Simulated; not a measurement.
## Run report: Fe, single-point calculation (part 2 of 2)

Fe (slab, 6 atoms in the cell); DFT LDA, scalar-relativistic, plane waves, PAW, spin-polarised; cutoff 420 eV, 15×15×1 k-mesh, Gaussian smearing of 0.1 eV, collinear spins. The structure derives from a Materials Project entry. It belongs to a series of runs on one base structure; here: (1 1 0) slab cut from the bulk.

Geometry of the input (Å; fractional positions):
```
2.3821  0.0000  0.0000
-0.7940  2.2459  0.0000
0.0000  0.0000  24.7249
Fe 0.5000  0.5000  0.3033
Fe 0.0000  0.0000  0.3820
Fe 0.5000  0.5000  0.4607
Fe 0.0000  0.0000  0.5393
Fe 0.5000  0.5000  0.6180
Fe 0.0000  0.0000  0.6967
```

## What the program printed, continued
```
SCF iter  31: F=-26517.544667 eV  HF=-26517.544667 eV  |F-HF|=1.63e-9  |Δ(HF+E_count)|=  1.46e-11  Δρ=2.56e-7 (↑2.56e-7 ↓2.09e-7)  dr2=1.53e-9  dr2_m=3.07e-12  M=12.638 μB ∫|m|=12.885 μB  β_m=1.00  ethr=1.55e-12  p=-0.000 e·Å  D=-1.07e-8 V/Å  ΔV_dip=0.00 eV  dr2_dipole=2.43e-10  V_vac-E_F(+/−)=5.27/5.27 eV  ⟨swp⟩=3.3  Hψ=27351  notcnv=0  κ⁻¹=4.1e-6(r=8)
iter 32 met the thresholds in force, and the SCF goes on: an eigenvalue changes by 5.16 meV, over its tolerance of 1.00 meV (output.eigenvalues, Limitations)
SCF iter  32: F=-26517.544667 eV  HF=-26517.544667 eV  |F-HF|=1.53e-9  |Δ(HF+E_count)|=  3.64e-12  Δρ=2.47e-7 (↑2.47e-7 ↓2.03e-7)  dr2=1.38e-9  dr2_m=2.82e-12  M=12.638 μB ∫|m|=12.885 μB  β_m=1.00  ethr=1.55e-12  p=0.000 e·Å  D=1.76e-8 V/Å  ΔV_dip=-0.00 eV  dr2_dipole=1.72e-10  V_vac-E_F(+/−)=5.27/5.27 eV  ⟨swp⟩=3.1  Hψ=24155  notcnv=0  κ⁻¹=2.4e-6(r=8)
iter 33 met the thresholds in force, and the SCF goes on: an eigenvalue changes by 5.01 meV, over its tolerance of 1.00 meV (output.eigenvalues, Limitations)
SCF iter  33: F=-26517.544667 eV  HF=-26517.544667 eV  |F-HF|=1.10e-9  |Δ(HF+E_count)|=  1.82e-11  Δρ=2.14e-7 (↑2.14e-7 ↓1.87e-7)  dr2=9.24e-10  dr2_m=1.50e-12  M=12.638 μB ∫|m|=12.885 μB  ethr=1.44e-12  p=0.000 e·Å  D=2.07e-9 V/Å  ΔV_dip=-0.00 eV  dr2_dipole=1.84e-13  V_vac-E_F(+/−)=5.27/5.27 eV  ⟨swp⟩=4.2  Hψ=29590  notcnv=0
Mixer restart at iter 33: flushing history
iter 34 has the input of iteration 26 again, and its energy change is against the last iteration that had it
iter 34 met the thresholds in force, and the SCF goes on: an eigenvalue changes by 4.88 meV, over its tolerance of 1.00 meV (output.eigenvalues, Limitations)
SCF iter  34: F=-26517.544667 eV  HF=-26517.544667 eV  |F-HF|=1.88e-9  |Δ(HF+E_count)|=    0.00e0  Δρ=2.58e-7 (↑2.58e-7 ↓2.14e-7)  dr2=1.63e-9  dr2_m=3.83e-12  M=12.638 μB ∫|m|=12.885 μB  ethr=1.70e-12  p=0.000 e·Å  D=1.20e-8 V/Å  ΔV_dip=-0.00 eV  dr2_dipole=3.41e-10  V_vac-E_F(+/−)=5.27/5.27 eV  ⟨swp⟩=4.7  Hψ=32424  notcnv=0
Mixer restart at iter 34: flushing history
SCF iter  35: F=-26517.544667 eV  HF=-26517.544667 eV  |F-HF|=2.95e-10  |Δ(HF+E_count)|=  5.82e-11  Δρ=2.14e-7 (↑2.14e-7 ↓1.99e-7)  dr2=3.57e-10  dr2_m=2.83e-12  M=12.638 μB ∫|m|=12.885 μB  ethr=1.70e-12  p=-0.000 e·Å  D=-1.51e-7 V/Å  ΔV_dip=0.00 eV  dr2_dipole=8.41e-12  V_vac-E_F(+/−)=5.27/5.27 eV  ⟨swp⟩=6.4  Hψ=53639  notcnv=0
iter 36 did not close the SCF: its close was put off for an unfilled level that stood over its bar (scf_convergence_deferred on its scf_iter line)
SCF iter  36: F=-26517.544667 eV  HF=-26517.544667 eV  |F-HF|=2.58e-10  |Δ(HF+E_count)|=  2.18e-11  Δρ=1.79e-7 (↑1.69e-7 ↓1.79e-7)  dr2=2.32e-10  dr2_m=2.10e-12  M=12.638 μB ∫|m|=12.885 μB  ethr=1.00e-12  p=-0.000 e·Å  D=-1.49e-7 V/Å  ΔV_dip=0.00 eV  dr2_dipole=1.22e-13  V_vac-E_F(+/−)=5.27/5.27 eV  ⟨swp⟩=6.2  Hψ=40992  notcnv=0
SCF iter  37: F=-26517.544667 eV  HF=-26517.544667 eV  |F-HF|=4.37e-11  |Δ(HF+E_count)|=  7.28e-12  Δρ=2.33e-8 (↑1.73e-8 ↓2.33e-8)  dr2=4.31e-12  dr2_m=5.85e-14  M=12.638 μB ∫|m|=12.885 μB  ethr=1.00e-12  p=0.000 e·Å  D=4.52e-8 V/Å  ΔV_dip=-0.00 eV  dr2_dipole=1.61e-13  V_vac-E_F(+/−)=5.27/5.27 eV  ⟨swp⟩=4.7  Hψ=35179  notcnv=0
SCF 1 converged in 37 iterations: F = -26517.544667 eV  dr2 = 4.31e-12
  greatest PAW one-centre occupation: 1.003 electrons in one spin orbital (limit 2), on the Fe atom at site 5 (counted from 0), in its partial waves of l = 1
```

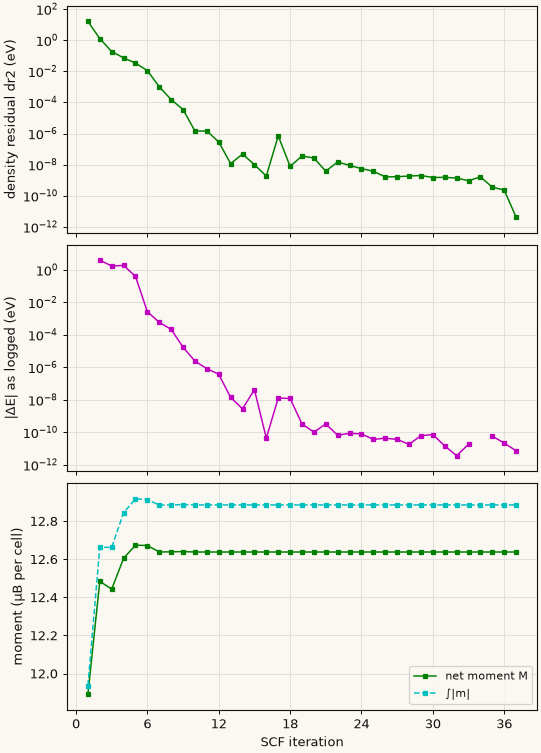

Convergence of the self-consistent field: density residual dr2, size of the energy change and magnetic moment against the SCF iteration. The residual falls unevenly and jumps up by a factor of two or more 4 times on the way down. The net moment goes from 11.9 to 12.6 μB per cell.

```
WARN: The output density's exchange-correlation potential varies sharply where the density is thin. Do not read a vacuum level from v_tot or v_xc, or from such a field of the output density. On a cell that repeats whose density bears no net charge and no dipole along the vacuum's axis use v_es (v_loc + v_h of the components); under efield.dipole_correction with no amplitude use v_es + v_field, which holds any external_charges[].barrier, or the levels of the report's work_function block, which leave it out; under a non-zero efield.amplitude the vacuum is tilted and has no level; on a cell that repeats and bears such a dipole with no correction it is tilted too, and efield.dipole_correction with no amplitude gives each side of its ramp a level where efield: is served; in a cell that repeats whose density bears a net charge (total_charge, or a fill off its count) it is curved and has none; of a slab under crystal.periodic whose density bears no net charge use v_es, which has a level on each side, short of where the two are joined; of another it falls or rises all the way out and has none; of a slab beside external_charges read slab_vacuum_level instead, which it has where they leave it neutral. The grid or the basis barely resolves most such structure, and the values can differ between equally converged runs; as a rule a tighter scf.convergence.dr2_threshold does not remove it. Where the density itself ripples (under the LDA too) a higher basis.ecutwfc lessens it. The files hold the spikes' plane waves up to the density's cutoff. Files: v_tot_of_output_density and the like, and their columns of v_z.tsv (output.write_potential); v_xc_of_output_density and the like, and their columns of v_comp_z.tsv (output.write_potential_components). Measured: with its Gaussian average of σ = 0.25 Å subtracted twice, the exchange-correlation potential is over 0.1 eV at 28 of the grid points where the equally averaged density (valence and model cores) is under 1e-3 e/Å³, and 0.158 eV at the most among them, at an averaged density of 1.8e-5 e/Å³. The input density's (outcome.potential() and, of a run that writes arrays, v_tot and v_xc) is over 0.1 eV, so measured, at 28 points of its own thin density, 0.158 eV at the most. See output.write_potential in the manual, Limitations
SCF converged after 37 iterations
Magnetization: 12.6380 μB (54.3190 up, 41.6810 down)
Absolute magnetization: 12.8854 μB (∫|ρ↑−ρ↓|, with the PAW one-centre terms)
Spin contamination: 0.1309 ħ² per cell (⟨S²⟩ above its minimum at these occupations)
Per-site moments (μB) at R_I (Å): [(2.2592629856544084, 0.9826170753300889), (2.0389459969845842, 0.9826170753300889), (1.9536195645666166, 0.9826170753300899), (1.9536195514354733, 0.9826170753300899), (2.038945963451088, 0.982617075330088), (2.2592628953634892, 0.982617075330088)]
Free energy (F): -26517.544667 eV
Harris-Foulkes:  -26517.544667 eV  (|F-HF|=4.37e-11)
Internal energy: -26517.514947 eV  (E = F + TS)
E sigma→0 (E₀):  -26517.529807 eV
Entropy (-TS):   -0.029720 eV (-4.953 meV/atom)
Fermi energy:    6.903277 eV
Dipole field:    D = -0.000001 V/Å  (p = -0.000000 e·Å, saw-weighted, corrected)
Work function:   Φ+ = 5.2741 eV   Φ− = 5.2740 eV
Levels:          The Fermi level and band energies are counted from a zero that moves with the ramp; work functions are not
--- Per-component energies (eV) ---
  E_band       = -2379.489714
  E_kinetic    = 2118.394329
  E_local      = -194026.082390  (includes V_loc(G=0)·N_el)
  E_nonlocal   = 1335.061394
  E_hartree    = 95450.100020
  E_xc         = -705.078361
  E_vxc        = -912.577578  (∫ρ·V_xc dr)
  E_paw        = -7835.241892  (= ΣΔE_a)
  E_vpaw       = -1794.491596  (= ΣTr[D̂ρ^β])
  E_aug_tail   = 0.005743  (compensation charges beyond the density's cutoff)
  E_efield     = 0.000000  (sawtooth field / dipole correction)
  E_vefield    = 0.000000  (∫n·V_field dr)
  E_ewald      = 77142.916996
  E_core_change = 2.409214  (= ΣΔE_core)
  E_smearing   = -0.029720  (= −TS)
  E_closure    = -0.000000  (closes the sum)
  Σ components = -26517.544667   (vs F -26517.544667, Δ=0.00e0)
--- Forces (eV/Å), atoms counted from 1 ---
  atom   1  Fe    -0.00000000     0.00000000     0.16191003
  atom   2  Fe     0.00000000     0.00000000    -0.14042721
  atom   3  Fe    -0.00000000    -0.00000000     0.06198056
  atom   4  Fe     0.00000000     0.00000000    -0.06198142
  atom   5  Fe    -0.00000000     0.00000000     0.14042777
  atom   6  Fe     0.00000000     0.00000000    -0.16190909
  max |Σ_I F_I| component: 6.40e-7 eV/Å
--- Stress (GPa, compression-positive) ---
       -2.271425      -0.669014       0.000000
       -0.669014      -2.744489       0.000000
        0.000000       0.000000      -1.061080
  P = ⅓ Tr σ = -2.0257 GPa (-20.257 kbar)
--- Band table (eV; the first three rows and the last of 128) ---
  k-point 0 ↑: bands = ["-80.4994", "-80.4689", "-80.4339", "-80.4049", "-80.3401", "-80.3396", "-47.1322", "-47.0483", "-46.9406", "-46.8131", "-46.7668", "-46.7217", "-46.6894", "-46.6670", "-46.6183", "-46.6133", "-46.6033", "-46.6033", "-46.6002", "-46.5997", "-46.5260", "-46.5251", "-46.4529", "-46.4529", "-2.0445", "-1.3023", "-0.2115", "0.8591", "1.3942", "1.4239", "3.1620", "3.3629", "3.6515", "3.9511", "4.1870", "4.2434", "4.3210", "4.3231", "4.3659", "4.3888", "4.5156", "4.9314", "5.2123", "5.5439", "5.7230", "5.7303", "5.8530", "5.8571", "5.9234", "5.9444", "5.9639", "6.0177", "6.0263", "6.0982", "6.2016", "6.2066", "6.2438", "6.5871", "6.8972", "7.1577", "7.3550", "11.8010", "11.9938", "13.1380", "14.3675", "16.1261"]
  k-point 1 ↑: bands = ["-80.4957", "-80.4657", "-80.4314", "-80.4031", "-80.3379", "-80.3375", "-47.1251", "-47.0448", "-46.9426", "-46.8215", "-46.7724", "-46.7250", "-46.7018", "-46.6677", "-46.6221", "-46.6200", "-46.6125", "-46.6124", "-46.6097", "-46.6066", "-46.5338", "-46.5327", "-46.4623", "-46.4623", "-1.8976", "-1.1616", "-0.0783", "0.9874", "1.5133", "1.5306", "3.1810", "3.3773", "3.6619", "3.9617", "4.1535", "4.1910", "4.2236", "4.2862", "4.3058", "4.4207", "4.5896", "4.8809", "5.0936", "5.5487", "5.6772", "5.6786", "5.8160", "5.8384", "5.8530", "5.8892", "5.9282", "5.9653", "5.9996", "6.0384", "6.0801", "6.1741", "6.4718", "6.4871", "6.8700", "7.4733", "8.1636", "11.9379", "12.1237", "13.2711", "14.4743", "16.2407"]
  k-point 2 ↑: bands = ["-80.4851", "-80.4565", "-80.4243", "-80.3983", "-80.3317", "-80.3314", "-47.1045", "-47.0356", "-46.9504", "-46.8476", "-46.7923", "-46.7429", "-46.7350", "-46.6792", "-46.6524", "-46.6404", "-46.6335", "-46.6333", "-46.6260", "-46.6056", "-46.5647", "-46.5579", "-46.4793", "-46.4792", "-1.4689", "-0.7560", "0.2965", "1.3405", "1.8304", "1.8443", "3.2198", "3.3975", "3.6701", "3.9516", "3.9570", "3.9897", "4.1155", "4.2042", "4.2465", "4.4352", "4.6708", "4.6795", "5.0932", "5.2541", "5.5342", "5.6150", "5.6187", "5.7424", "5.8066", "5.8693", "5.9205", "5.9572", "6.0205", "6.0733", "6.1963", "6.2203", "6.5420", "6.5424", "7.2714", "8.3334", "9.2575", "12.3491", "12.5081", "13.6699", "14.7850", "16.5829"]
  k-point 63 ↓: bands = ["-78.1361", "-78.0924", "-77.9992", "-77.9972", "-77.6920", "-77.6920", "-44.9943", "-44.9205", "-44.8425", "-44.8247", "-44.8116", "-44.7981", "-44.7181", "-44.6511", "-44.6216", "-44.5970", "-44.5929", "-44.5923", "-44.5088", "-44.4374", "-44.3056", "-44.3055", "-44.1322", "-44.1312", "2.7230", "3.1364", "3.1437", "3.2358", "3.4603", "3.5558", "3.8806", "3.9635", "4.2385", "4.8278", "5.0744", "5.4466", "6.1535", "6.2945", "7.3001", "7.4186", "7.5235", "7.6617", "7.9417", "7.9594", "8.2993", "8.4623", "8.5337", "8.9230", "8.9267", "9.0736", "9.1951", "9.3058", "9.3734", "9.6046", "9.6063", "10.1896", "11.8039", "13.3796", "14.8730", "16.2368", "16.5614", "16.7249", "16.9535", "17.2363", "17.2799", "17.6115"]
--- Löwdin populations: 6 sites ---
  site symbol       q [e]    m [muB]
     0     Fe     15.8103     2.3506
     1     Fe     15.8016     2.0860
     2     Fe     15.7967     1.9915
     3     Fe     15.7967     1.9915
     4     Fe     15.8016     2.0860
     5     Fe     15.8103     2.3506
  spilling = 0.012321 (of n_electrons = 96.000000)
```

## File populations.tsv
```
# site	symbol	l	j	q_up	q_dn
# orbitals = lowdin
# n_electrons = 96.000000
# spilling = 0.012321
0	Fe	0_3S	-	0.993589	0.993769
0	Fe	0_4S	-	0.458138	0.468054
0	Fe	1_3P	-	2.997885	2.996951
0	Fe	2_3D	-	4.630846	2.271088
1	Fe	0_3S	-	0.991456	0.991675
1	Fe	0_4S	-	0.430109	0.459560
1	Fe	1_3P	-	2.998122	2.997257
1	Fe	2_3D	-	4.524101	2.409283
2	Fe	0_3S	-	0.991347	0.991613
2	Fe	0_4S	-	0.432187	0.460361
2	Fe	1_3P	-	2.997981	2.997343
2	Fe	2_3D	-	4.472569	2.453309
3	Fe	0_3S	-	0.991347	0.991613
3	Fe	0_4S	-	0.432187	0.460361
3	Fe	1_3P	-	2.997981	2.997343
3	Fe	2_3D	-	4.472568	2.453308
4	Fe	0_3S	-	0.991456	0.991675
4	Fe	0_4S	-	0.430109	0.459560
4	Fe	1_3P	-	2.998122	2.997257
4	Fe	2_3D	-	4.524101	2.409283
5	Fe	0_3S	-	0.993589	0.993769
5	Fe	0_4S	-	0.458139	0.468054
5	Fe	1_3P	-	2.997885	2.996951
5	Fe	2_3D	-	4.630846	2.271088
```

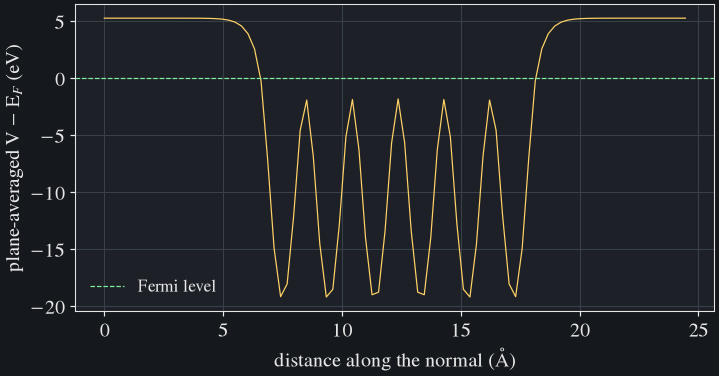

Plane average of the electrostatic potential energy of an electron across the cell, from the Fermi level. The vacuum level lies 5.27 eV above the Fermi level.

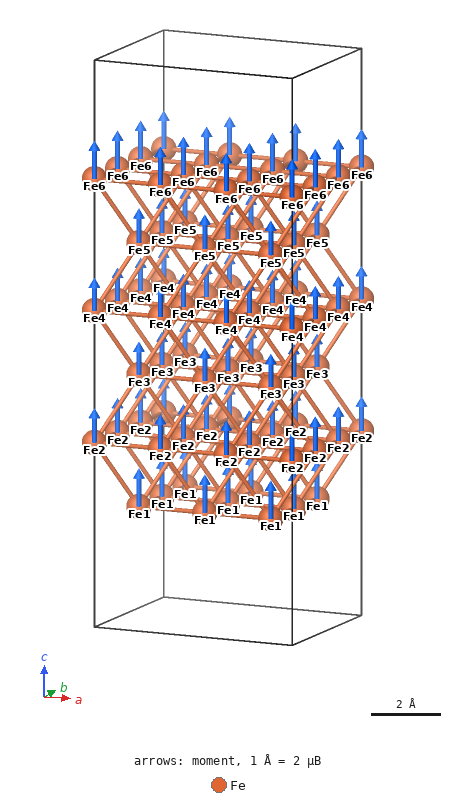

Magnetic moments of the sites as blue arrows (ball-and-stick view of the 3 × 3 repeat of the cell, with the vacuum cut short, seen slightly off an axis; atoms are numbered from 1 in the order of the input); small moments hardly show. The run is collinear, so the axis drawn is arbitrary. Site moments: Fe1, Fe6 (2.26 μB); Fe2, Fe5 (2.04 μB); Fe3, Fe4 (1.95 μB). They are counted near the atoms and needn't add up to the moment of the cell.

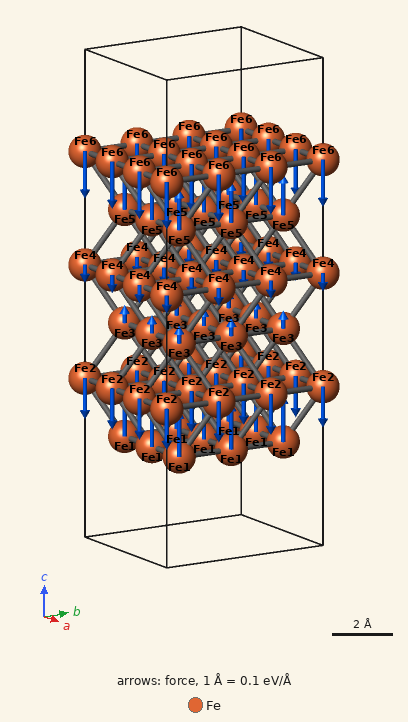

Forces on the atoms as blue arrows (ball-and-stick view of the 3 × 3 repeat of the cell, with the vacuum cut short, seen slightly off an axis; atoms are numbered from 1 in the order of the input). The largest act on Fe1, Fe6 (0.16 eV/Å); Fe2, Fe5 (0.14 eV/Å); Fe3, Fe4 (0.06 eV/Å). The geometry is not a stationary point of this energy.

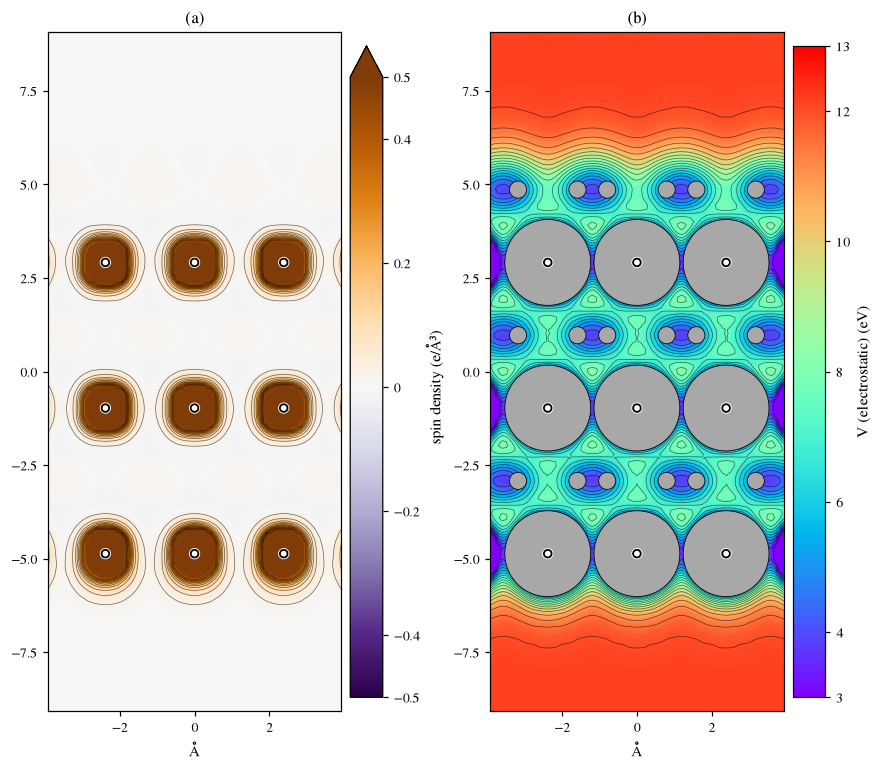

(a) magnetisation density (up minus down); (b) electrostatic potential (local pseudopotential plus Hartree) felt by an electron on the (100) plane of the calculation cell, a cut from vacuum to vacuum. Circles mark the nuclei in the plane (Fe). Grey discs, where drawn, cover atomic cores. Atoms in the plane: Fe. The cell of the calculation (6 atoms) carries 12.6 μB net. The plotted fields are those of the smooth pseudo-waves, so they aren't physical inside the PAW spheres.

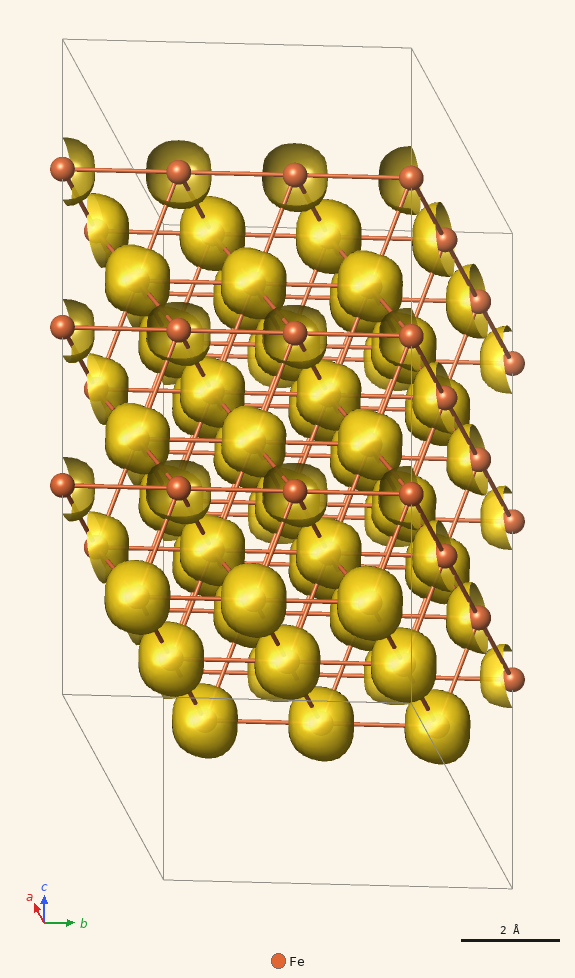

Isosurface of the magnetisation density (up minus down) at +0.3 e/Å³ (yellow), seen at an oblique angle. Sticks mark near contacts. The cell of the calculation (6 atoms) carries 12.6 μB net.

Timing: the LDA single point behind this (6 atoms in its input) took 2.2 min of wall time on 4 threads of Intel Xeon 6975P-C (Granite Rapids), with a peak memory of 2.8 GiB. Launch command: `dft run input.yaml --threads 4 --pin off --max-ram 8192MiB --backend cpu --events-out ev --progress --plain --runs-dir out`. The host was shared, so the time is rough. The program was a development build.
